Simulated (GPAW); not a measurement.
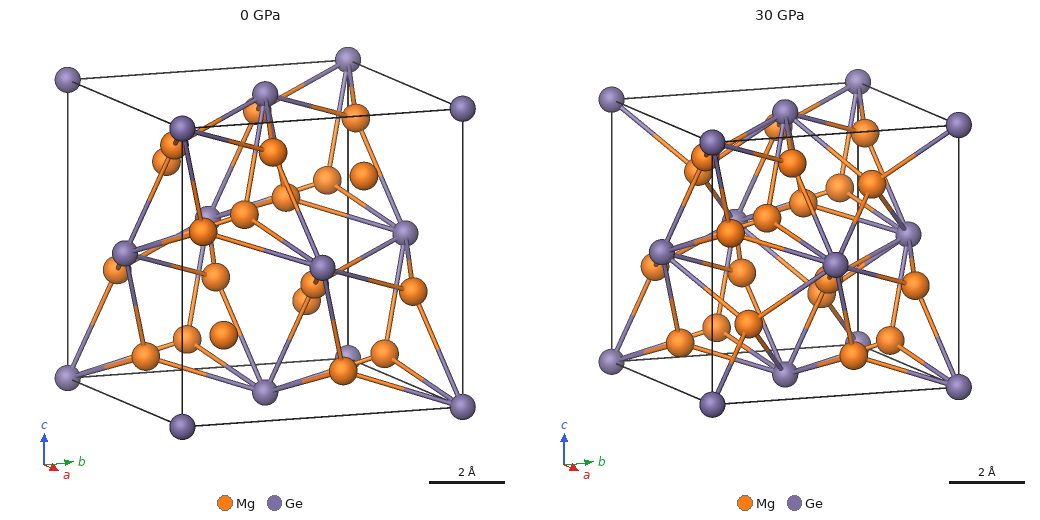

Mg₅Ge, space group F-43m (No. 216), relaxed (cell and atoms) under a series of hydrostatic pressures; the conventional cell is drawn at the lowest and the highest, to one scale (sticks follow a distance rule). The start was a structure listed in the Materials Project. It needn't be the stable form of this composition.

Alike in all runs: GPAW 26.7.0; functional PBEsol; potentials PAW data sets generated in the run's folder for this functional; cutoff 800 eV; k mesh 4 × 4 × 4 on the run's cell of 6 atoms; occupations fermi-dirac, width 0.05 eV; no spin polarisation; no spin-orbit coupling.

| pressure (GPa) | volume (Å³/atom) | a (Å) |
| --- | --- | --- |
| 0.0 | 22.537 | 8.148 |
| 2.0 | 21.493 | 8.020 |
| 5.0 | ? | ? |
| 10.0 | 18.674 | 7.653 |
| 20.0 | 16.630 | 7.363 |
| 30.0 | 15.307 | 7.162 |

What equation of state do the given rows imply, and what volume does it predict for the missing row?

Answer. The fit gives V0 = 22.56 Å³/atom, B0 = 37 GPa and B0′ = 3.9, which puts the volume at 5.0 GPa at 20.21 Å³/atom. The run gave volume 20.240 Å³/atom; a 7.861 Å.

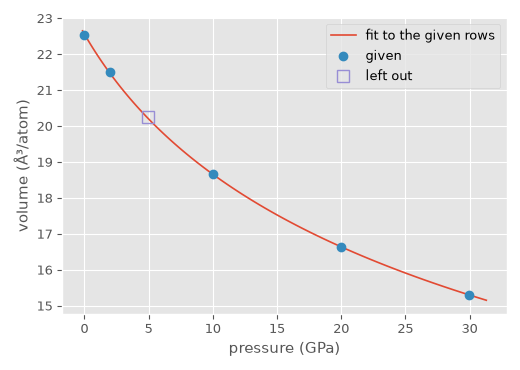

Volume against pressure, with the fit. The structure was kept in its own symmetry, so a change to another phase within this range wouldn't be seen.

Caveat: the grids may change between steps.

Cost: 6 timed runs behind this (PBEsol cell relaxation; inputs of 6 atoms) took 3 to 4.4 min of wall time each (median 3.9 min), on one thread of Arm Neoverse V2. The hosts were shared, so the times are rough.
